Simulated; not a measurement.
## Mo$_{13}$S$_{25}$ (charge +1): geometry relaxation (part 4 of 4)

The same run, continued: Mo$_{13}$S$_{25}$ (defect cell, 38 atoms in the cell, total charge +1); DFT PBE, scalar-relativistic, plane waves, PAW, spin-polarised; cutoff 420 eV, 2×2×2 k-mesh, Gaussian smearing of 0.01 eV, collinear spins. The structure derives from a Materials Project entry. It belongs to a series of runs on one base structure; here: S vacancy (site a), charge +1, atoms relaxed at the host's cell.

Output, continued
```
--- Löwdin populations: 38 sites ---
  site symbol       q [e]    m [muB]
     0     Mo     13.6399    -0.0016
     1     Mo     13.6424     0.0189
     2     Mo     13.6536    -0.0103
     3     Mo     13.6536    -0.0103
     4     Mo     13.6424     0.0189
     5     Mo     13.6518     0.0945
     6     Mo     13.6536    -0.0103
     7     Mo     13.6518     0.0945
     8     Mo     13.6518     0.0945
     9     Mo     13.6438     0.0218
    10     Mo     13.6438     0.0218
    11     Mo     13.6424     0.0189
    12     Mo     13.6438     0.0218
    13      S      6.0447     0.0071
    14      S      6.0453     0.0072
    15      S      6.0453     0.0072
    16      S      6.0447     0.0071
    17      S      6.0412     0.0050
    18      S      6.0453     0.0072
    19      S      6.0412     0.0050
    20      S      6.0412     0.0050
    21      S      6.0476     0.0050
    22      S      6.0476     0.0050
    23      S      6.0447     0.0071
    24      S      6.0476     0.0050
    25      S      6.0287     0.0043
    26      S      6.0294     0.0039
    27      S      6.0284     0.0037
    28      S      6.0284     0.0037
    29      S      6.0294     0.0039
    30      S      6.0389     0.0003
    31      S      6.0284     0.0037
    32      S      6.0389     0.0003
    33      S      6.0389     0.0003
    34      S      6.0494     0.0016
    35      S      6.0494     0.0016
    36      S      6.0294     0.0039
    37      S      6.0494     0.0016
  spilling = 0.007803 (of n_electrons = 331.000000)
```

File populations.tsv
```
# site	symbol	l	j	q_up	q_dn
# orbitals = lowdin
# n_electrons = 331.000000
# spilling = 0.007803
0	Mo	0_4S	-	0.983824	0.983825
0	Mo	0_5S	-	0.259928	0.260015
0	Mo	1_4P	-	2.996890	2.996864
0	Mo	2_4D	-	2.578511	2.580010
1	Mo	0_4S	-	0.983903	0.983865
1	Mo	0_5S	-	0.259335	0.259028
1	Mo	1_4P	-	2.996934	2.996879
1	Mo	2_4D	-	2.590438	2.571982
2	Mo	0_4S	-	0.983734	0.983701
2	Mo	0_5S	-	0.260338	0.260423
2	Mo	1_4P	-	2.996949	2.996949
2	Mo	2_4D	-	2.580662	2.590866
3	Mo	0_4S	-	0.983734	0.983701
3	Mo	0_5S	-	0.260338	0.260423
3	Mo	1_4P	-	2.996949	2.996949
3	Mo	2_4D	-	2.580662	2.590866
4	Mo	0_4S	-	0.983903	0.983865
4	Mo	0_5S	-	0.259335	0.259028
4	Mo	1_4P	-	2.996934	2.996879
4	Mo	2_4D	-	2.590438	2.571982
5	Mo	0_4S	-	0.984362	0.984387
5	Mo	0_5S	-	0.279421	0.262689
5	Mo	1_4P	-	2.996210	2.995598
5	Mo	2_4D	-	2.613142	2.535993
6	Mo	0_4S	-	0.983734	0.983701
6	Mo	0_5S	-	0.260338	0.260423
6	Mo	1_4P	-	2.996949	2.996949
6	Mo	2_4D	-	2.580662	2.590866
7	Mo	0_4S	-	0.984362	0.984387
7	Mo	0_5S	-	0.279421	0.262689
7	Mo	1_4P	-	2.996210	2.995598
7	Mo	2_4D	-	2.613142	2.535993
8	Mo	0_4S	-	0.984362	0.984387
8	Mo	0_5S	-	0.279421	0.262689
8	Mo	1_4P	-	2.996210	2.995598
8	Mo	2_4D	-	2.613142	2.535993
9	Mo	0_4S	-	0.983904	0.983861
9	Mo	0_5S	-	0.258826	0.258462
9	Mo	1_4P	-	2.996937	2.996901
9	Mo	2_4D	-	2.593107	2.571757
10	Mo	0_4S	-	0.983904	0.983861
10	Mo	0_5S	-	0.258826	0.258462
10	Mo	1_4P	-	2.996937	2.996901
10	Mo	2_4D	-	2.593107	2.571757
11	Mo	0_4S	-	0.983903	0.983865
11	Mo	0_5S	-	0.259335	0.259028
11	Mo	1_4P	-	2.996934	2.996879
11	Mo	2_4D	-	2.590438	2.571982
12	Mo	0_4S	-	0.983904	0.983861
12	Mo	0_5S	-	0.258826	0.258462
12	Mo	1_4P	-	2.996937	2.996901
12	Mo	2_4D	-	2.593107	2.571757
13	S	0_3S	-	0.884449	0.884135
13	S	1_3P	-	2.141473	2.134682
14	S	0_3S	-	0.884407	0.884057
14	S	1_3P	-	2.141852	2.134979
15	S	0_3S	-	0.884407	0.884057
15	S	1_3P	-	2.141852	2.134979
16	S	0_3S	-	0.884449	0.884135
16	S	1_3P	-	2.141473	2.134682
17	S	0_3S	-	0.885457	0.885348
17	S	1_3P	-	2.137606	2.132739
18	S	0_3S	-	0.884407	0.884057
18	S	1_3P	-	2.141852	2.134979
19	S	0_3S	-	0.885457	0.885348
19	S	1_3P	-	2.137606	2.132739
20	S	0_3S	-	0.885457	0.885348
20	S	1_3P	-	2.137606	2.132739
21	S	0_3S	-	0.886839	0.886800
21	S	1_3P	-	2.139418	2.134494
22	S	0_3S	-	0.886839	0.886800
22	S	1_3P	-	2.139418	2.134494
23	S	0_3S	-	0.884449	0.884135
23	S	1_3P	-	2.141473	2.134682
24	S	0_3S	-	0.886839	0.886800
24	S	1_3P	-	2.139418	2.134494
25	S	0_3S	-	0.880932	0.880268
25	S	1_3P	-	2.135557	2.131896
26	S	0_3S	-	0.888460	0.887500
26	S	1_3P	-	2.128186	2.125211
27	S	0_3S	-	0.888414	0.887388
27	S	1_3P	-	2.127628	2.124972
28	S	0_3S	-	0.888414	0.887388
28	S	1_3P	-	2.127628	2.124972
29	S	0_3S	-	0.888460	0.887500
29	S	1_3P	-	2.128186	2.125211
30	S	0_3S	-	0.885773	0.885584
30	S	1_3P	-	2.133819	2.133688
31	S	0_3S	-	0.888414	0.887388
31	S	1_3P	-	2.127628	2.124972
32	S	0_3S	-	0.885773	0.885584
32	S	1_3P	-	2.133819	2.133688
33	S	0_3S	-	0.885773	0.885584
33	S	1_3P	-	2.133819	2.133688
34	S	0_3S	-	0.885851	0.885584
34	S	1_3P	-	2.139609	2.138314
35	S	0_3S	-	0.885851	0.885584
35	S	1_3P	-	2.139609	2.138314
36	S	0_3S	-	0.888460	0.887500
36	S	1_3P	-	2.128186	2.125211
37	S	0_3S	-	0.885851	0.885584
37	S	1_3P	-	2.139609	2.138314
```

Trajectory as extended XYZ (Å, eV, eV/Å), 3 of the 4 frames kept, from step=1 to step=4
```
38
Lattice="1.5926 6.4364 7.4383 -6.3704 -1.8390 7.4383 4.7778 -4.5974 7.4383" Properties=species:S:1:pos:R:3:forces:R:3 step=1 energy=-87019.06982
Mo   -3.1852   -1.8390    7.4437    0.0000   0.0000  -0.0179
Mo   -0.0064    0.0060   22.3274    0.0888  -0.0282   0.1026
Mo    0.0265   -1.8259    7.4226    0.0425  -0.0080   0.0160
Mo   -0.0246   -3.6616   14.8609   -0.0143   0.0408   0.0160
Mo   -1.5842    0.9220    7.4508   -0.0688  -0.0628   0.1026
Mo   -1.6356   -0.9426   14.8232    0.1787   0.1058   0.1105
Mo   -3.1871    1.8095   14.8609   -0.0282  -0.0328   0.0160
Mo    3.1867   -1.7902    7.3849    0.0023  -0.2077   0.1105
Mo    1.6341    0.8938    7.3849   -0.1810   0.1019   0.1105
Mo    1.5801   -0.9154   14.8999    0.0914  -0.0830   0.1365
Mo    0.0027    3.6651    7.4616    0.0262   0.1207   0.1365
Mo   -0.0020    1.8304   14.8891   -0.0200   0.0910   0.1026
Mo    3.1949    1.8477   14.8999   -0.1176  -0.0376   0.1365
S     0.0767   -0.0029    8.9812   -0.0068   0.0372  -0.1100
S    -0.0849   -1.8412   16.4244   -0.0108   0.0221  -0.1228
S     1.6370    2.6861    8.9861   -0.0137  -0.0204  -0.1228
S    -1.6334    0.8545   16.4195    0.0356  -0.0127  -0.1100
S     0.0097    5.5129    9.0241    0.0120   0.0037  -0.1448
S     1.6331   -2.6838    8.9861    0.0245  -0.0017  -0.1228
S    -1.6009    2.7520    9.0241   -0.0028  -0.0123  -0.1448
S     1.5911    0.9299   16.4625   -0.0092   0.0086  -0.1448
S    -4.7775   -2.7755    8.9960    0.0096   0.0126  -0.0345
S    -1.5780   -2.7497    8.9960   -0.0157   0.0020  -0.0345
S     4.7419   -2.6906    8.9812   -0.0288  -0.0245  -0.1100
S    -3.2000    0.0083    8.9960    0.0062  -0.0146  -0.0345
S    -3.1852   -1.8390   13.2556    0.0000   0.0000   0.0003
S     0.0072    0.0198    5.8574    0.0103   0.0101  -0.0020
S    -0.0049   -1.8139   13.2995   -0.0184   0.0050  -0.0081
S     1.5734    2.7417    5.8612    0.0049  -0.0185  -0.0081
S    -1.5791    0.9034   13.2957    0.0036  -0.0139  -0.0020
S     4.7747    0.9119   13.3418    0.0031  -0.0272   0.0139
S     1.6167   -2.7667    5.8612    0.0136   0.0134  -0.0081
S     3.1801   -1.8325   13.3418   -0.0252   0.0109   0.0139
S     1.6007    0.9207   13.3418    0.0220   0.0163   0.0139
S    -3.1919    3.6782   13.3237   -0.0115  -0.0030   0.0482
S     0.0031    3.6719   13.3237    0.0083  -0.0084   0.0482
S    -1.6133   -4.6011   13.2957   -0.0138   0.0038  -0.0020
S    -3.1815    0.0057    5.8854    0.0031   0.0114   0.0482
38
Lattice="1.5926 6.4364 7.4383 -6.3704 -1.8390 7.4383 4.7778 -4.5974 7.4383" Properties=species:S:1:pos:R:3:forces:R:3 step=3 energy=-87019.08574
Mo   -3.1852   -1.8390    7.4398    0.0000   0.0000  -0.0001
Mo    0.0002   -0.0004   22.3297    0.0018   0.0129   0.0000
Mo    0.0316   -1.8223    7.4200   -0.0208  -0.0055  -0.0055
Mo   -0.0302   -3.6589   14.8583    0.0152  -0.0153  -0.0055
Mo   -1.5930    0.9195    7.4530    0.0103  -0.0080   0.0000
Mo   -1.6135   -0.9302   14.8288    0.0000   0.0061  -0.0054
Mo   -3.1865    1.8033   14.8583    0.0056   0.0208  -0.0055
Mo    3.1863   -1.8154    7.3905    0.0052  -0.0030  -0.0054
Mo    1.6124    0.9067    7.3905   -0.0052  -0.0030  -0.0054
Mo    1.5853   -0.9193   14.9041   -0.0043  -0.0026  -0.0050
Mo    0.0035    3.6715    7.4658    0.0044  -0.0024  -0.0050
Mo    0.0002    1.8394   14.8913   -0.0121  -0.0049   0.0000
Mo    3.1890    1.8451   14.9041   -0.0001   0.0050  -0.0050
S     0.0650    0.0015    8.9769   -0.0028   0.0045   0.0029
S    -0.0774   -1.8400   16.4212   -0.0017   0.0041   0.0026
S     1.6322    2.6919    8.9828   -0.0027  -0.0036   0.0026
S    -1.6238    0.8624   16.4152    0.0053   0.0002   0.0029
S     0.0106    5.5163    9.0181    0.0024  -0.0060   0.0145
S     1.6304   -2.6909    8.9828    0.0045  -0.0006   0.0026
S    -1.5984    2.7496    9.0181   -0.0064   0.0010   0.0145
S     1.5878    0.9289   16.4564    0.0040   0.0050   0.0145
S    -4.7711   -2.7819    8.9931    0.0035  -0.0023   0.0113
S    -1.5756   -2.7409    8.9931    0.0002   0.0042   0.0113
S     4.7440   -2.7029    8.9769   -0.0025  -0.0047   0.0029
S    -3.2089    0.0060    8.9931   -0.0038  -0.0019   0.0113
S    -3.1852   -1.8390   13.2852    0.0000   0.0000   0.0305
S     0.0004    0.0247    5.8554    0.0024  -0.0022  -0.0047
S     0.0006   -1.8103   13.2965   -0.0101  -0.0017  -0.0002
S     1.5675    2.7447    5.8582    0.0065  -0.0079  -0.0002
S    -1.5714    0.9067   13.2937   -0.0031  -0.0009  -0.0047
S     4.7734    0.9118   13.3445    0.0048  -0.0026  -0.0088
S     1.6171   -2.7733    5.8582    0.0036   0.0096  -0.0002
S     3.1807   -1.8313   13.3445   -0.0047  -0.0029  -0.0088
S     1.6014    0.9196   13.3445   -0.0002   0.0055  -0.0088
S    -3.1913    3.6716   13.3247    0.0077   0.0006  -0.0119
S     0.0085    3.6758   13.3247   -0.0044   0.0063  -0.0119
S    -1.6142   -4.6094   13.2937    0.0007   0.0031  -0.0047
S    -3.1876    0.0084    5.8864   -0.0033  -0.0069  -0.0119
38
Lattice="1.5926 6.4364 7.4383 -6.3704 -1.8390 7.4383 4.7778 -4.5974 7.4383" Properties=species:S:1:pos:R:3:forces:R:3 step=4 energy=-87019.08599
Mo   -3.1852   -1.8390    7.4399    0.0000   0.0000   0.0022
Mo    0.0009   -0.0003   22.3292   -0.0007  -0.0046   0.0006
Mo    0.0301   -1.8225    7.4199    0.0025   0.0013   0.0017
Mo   -0.0293   -3.6601   14.8582   -0.0024   0.0015   0.0017
Mo   -1.5933    0.9188    7.4526   -0.0036   0.0029   0.0006
Mo   -1.6127   -0.9288   14.8300   -0.0012  -0.0014   0.0008
Mo   -3.1860    1.8047   14.8582   -0.0001  -0.0028   0.0017
Mo    3.1871   -1.8169    7.3916   -0.0006   0.0017   0.0008
Mo    1.6107    0.9068    7.3916    0.0018  -0.0003   0.0008
Mo    1.5849   -0.9190   14.9031   -0.0012   0.0037  -0.0002
Mo    0.0034    3.6711    7.4648   -0.0026  -0.0029  -0.0002
Mo   -0.0002    1.8399   14.8909    0.0043   0.0017   0.0006
Mo    3.1894    1.8454   14.9031    0.0038  -0.0008  -0.0002
S     0.0631    0.0016    8.9775   -0.0001  -0.0006  -0.0002
S    -0.0767   -1.8399   16.4211    0.0006   0.0000   0.0000
S     1.6317    2.6925    8.9828   -0.0003   0.0005   0.0000
S    -1.6228    0.8641   16.4158   -0.0005   0.0004  -0.0002
S     0.0109    5.5151    9.0179   -0.0007   0.0020  -0.0011
S     1.6302   -2.6916    8.9828   -0.0003  -0.0005   0.0000
S    -1.5996    2.7499    9.0179    0.0020  -0.0004  -0.0011
S     1.5887    0.9299   16.4563   -0.0014  -0.0016  -0.0011
S    -4.7707   -2.7817    8.9941   -0.0012   0.0003  -0.0013
S    -1.5760   -2.7407    8.9941    0.0003  -0.0012  -0.0013
S     4.7449   -2.7046    8.9775    0.0006   0.0002  -0.0002
S    -3.2089    0.0055    8.9941    0.0008   0.0009  -0.0013
S    -3.1852   -1.8390   13.2903    0.0000   0.0000   0.0012
S     0.0003    0.0243    5.8550    0.0007  -0.0006  -0.0001
S    -0.0010   -1.8109   13.2966    0.0022   0.0012  -0.0006
S     1.5688    2.7435    5.8583   -0.0022   0.0013  -0.0006
S    -1.5717    0.9071   13.2933   -0.0009  -0.0003  -0.0001
S     4.7745    0.9112   13.3432    0.0000   0.0018  -0.0004
S     1.6174   -2.7716    5.8583    0.0000  -0.0026  -0.0006
S     3.1797   -1.8320   13.3432    0.0015  -0.0009  -0.0004
S     1.6014    0.9207   13.3432   -0.0015  -0.0008  -0.0004
S    -3.1901    3.6720   13.3234   -0.0010   0.0008  -0.0006
S     0.0076    3.6766   13.3234   -0.0002  -0.0013  -0.0006
S    -1.6138   -4.6093   13.2933    0.0002   0.0009  -0.0001
S    -3.1878    0.0072    5.8851    0.0012   0.0004  -0.0006
```

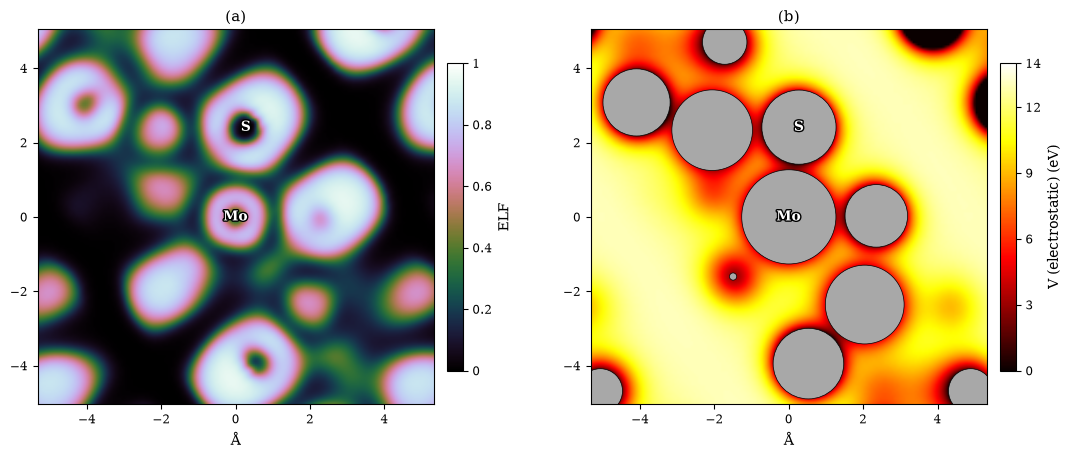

**Figure 1.** (a) electron localisation function; (b) electrostatic potential (local pseudopotential plus Hartree) felt by an electron on the (100) plane of the calculation cell. Grey discs, where drawn, cover atomic cores. Mo–S (2.43 Å): the ELF is about 0.45 at the midpoint. The strong features right at Mo lie inside the PAW spheres (semicore, d or f shells) and say nothing about bonding. Outside the cores the potential energy rises away from the atoms and is highest about 2.2 Å from the nearest atoms; outside the discs it spans about 13 eV, and its zero is arbitrary. In a PAW calculation such maps are meaningful between the atoms, not at the nuclei.

Results in brief

| quantity | value |
| --- | --- |
| outcome | converged |
| electrons treated | 331 |
| free energy | −87019.0860 eV |
| Fermi energy | 7.083 eV |
| gap on the k-point mesh | none (metallic) |
| net moment of the cell | 0.50 μB |
| integrated absolute moment | 0.62 μB |
| final volume | 849.60 Å³ |
| largest force (length of the vector) at the end | 0.005 eV/Å |
| hardware | 4 threads of Intel Xeon (Granite Rapids), 32 GiB of memory available, shared host |
| wall time | 89 s (CPU time 5.6 min) |
| peak memory | 3.4 GiB |

The cell is charged and computed with a neutralising background, so its energy and pressure depend on the cell and aren't those of a real crystal.
